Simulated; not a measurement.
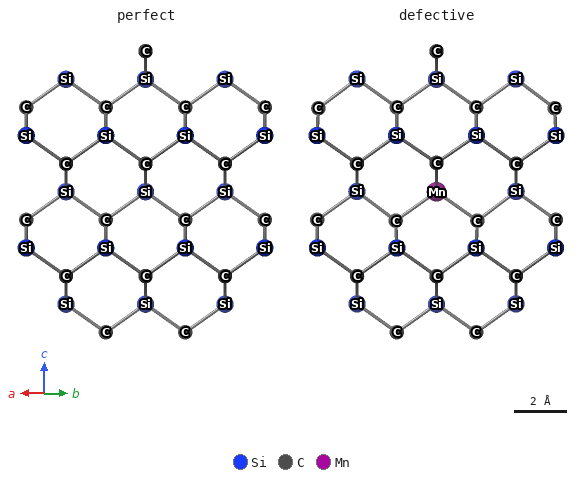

Left: perfect SiC. Right: the same region with one point defect, after relaxing the atoms in a supercell of 32 sites. Style: ball-and-stick. Shown: the atoms within 6.0 Å of one point, in a slice 5.0 Å thick across the line of sight, along [110].

Method: DFT PBE, scalar-relativistic, plane waves, PAW. Set-up: plane-wave cutoff 420 eV; k-point mesh 2 × 2 × 2; occupations gaussian; smearing width 0.01 eV; collinear spin. The cell is small and the k-mesh coarse, so the numbers are rough. The axes drawn are those of the host's conventional cell.

### Which defect is it?

A silicon atom is replaced by manganese.

The charge state of the cell is 0.

### How does the lattice respond?

In the host the Si atom has 4 C at 1.90 Å; the Mn atom ends with 4 C at 1.95 Å. Of the host's atoms, a carbon atom moves furthest from its site, by 0.05 Å. Relaxing the atoms from the host's sites lowers the energy by 0.11 eV. At a tolerance of 0.02 Å the relaxed supercell has space group I-43m.

Wall time of the runs with 32 atoms in the input, where recorded: PBE single point, 2.4 s on 4 threads of Arm Neoverse V1; PBE relaxation, 42 s on 4 threads of Arm Neoverse N1. The times give a sense of scale, and aren't a controlled comparison. The machines were shared, and the program was a development build.
